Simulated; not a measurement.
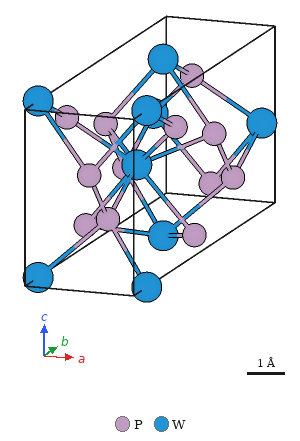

Phonons of crystalline P2W, at the zone centre. The picture is a ball-and-stick view of the conventional cell (2 times the calculation's cell), seen slightly off an axis. Lengths and directions refer to the drawn axes.

The calculation used DFT LDA, scalar-relativistic, plane waves, PAW.

The input:
```yaml
crystal:
  lattice:
    - [1.5670948881, -5.5409345272, 0.0]
    - [1.5670948881, 5.5409345272, 0.0]
    - [0.0, 0.0, 4.9300198165]
  atoms:
    - { symbol: P, position: [0.5701044708, 0.4298955292, 0.1174682806] }
    - { symbol: P, position: [0.4298955292, 0.5701044708, 0.6174682806] }
    - { symbol: P, position: [0.7029775419, 0.2970224581, 0.7994702688] }
    - { symbol: P, position: [0.2970224581, 0.7029775419, 0.2994702688] }
    - { symbol: W, position: [0.9068059079, 0.0931940921, 6.14506e-05] }
    - { symbol: W, position: [0.0931940921, 0.9068059079, 0.5000614506] }
basis:
  ecutwfc: 420
kpoints:
  mp_grid: { grid: [12, 12, 8] }
hamiltonian:
  xc: lda
scf:
  occupations: { method: fermi_dirac, width: 0.15 }
output:
  eigenvalues: true
phonons:
  method: dfpt
  eigenvectors: true
```

Command:
```bash
dft run input.yaml --threads 2 --pin off --max-ram 6144MiB --backend cpu --events-out ev --progress --plain --runs-dir out
```

The frequencies depend somewhat on the k-mesh and the smearing.

Give the spectrum at this point.

Answer. The calculation's cell holds 6 atoms, so there are 15 optical modes, in 15 levels. The optical modes span 3A₂ + 5B₂ + 5A₁ + 2B₁. No level is unstable.

```tsv
level	symmetry	frequency (cm⁻¹)	activity
1	A₂	165	Raman-active
2	B₂	171	infrared- and Raman-active
3	A₁	176	infrared- and Raman-active
4	B₁	258	infrared- and Raman-active
5	A₂	259	Raman-active
6	A₁	286	infrared- and Raman-active
7	A₂	289	Raman-active
8	B₂	292	infrared- and Raman-active
9	B₁	327	infrared- and Raman-active
10	A₁	357	infrared- and Raman-active
11	B₂	363	infrared- and Raman-active
12	A₁	396	infrared- and Raman-active
13	B₂	448	infrared- and Raman-active
14	A₁	512	infrared- and Raman-active
15	B₂	541	infrared- and Raman-active
```

In this calculation the crystal has no gap, so free carriers would screen its infrared response.

The displacement patterns, 6 of the levels:

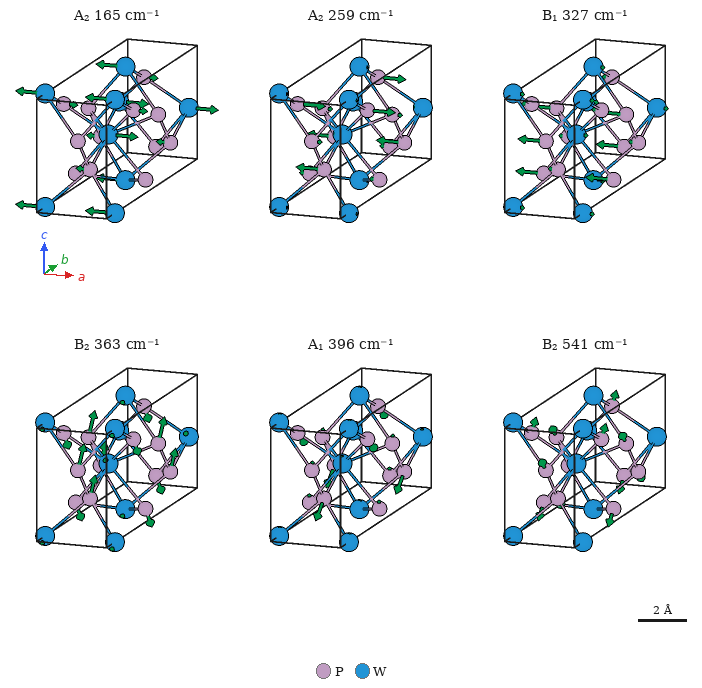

Timing: a run of the LDA phonon calculation behind this took 5.1 min of wall time on 2 threads of Intel Xeon 6975P-C (Granite Rapids), with a peak memory of 2.9 GiB. The host was shared with other jobs. The program was a development build.
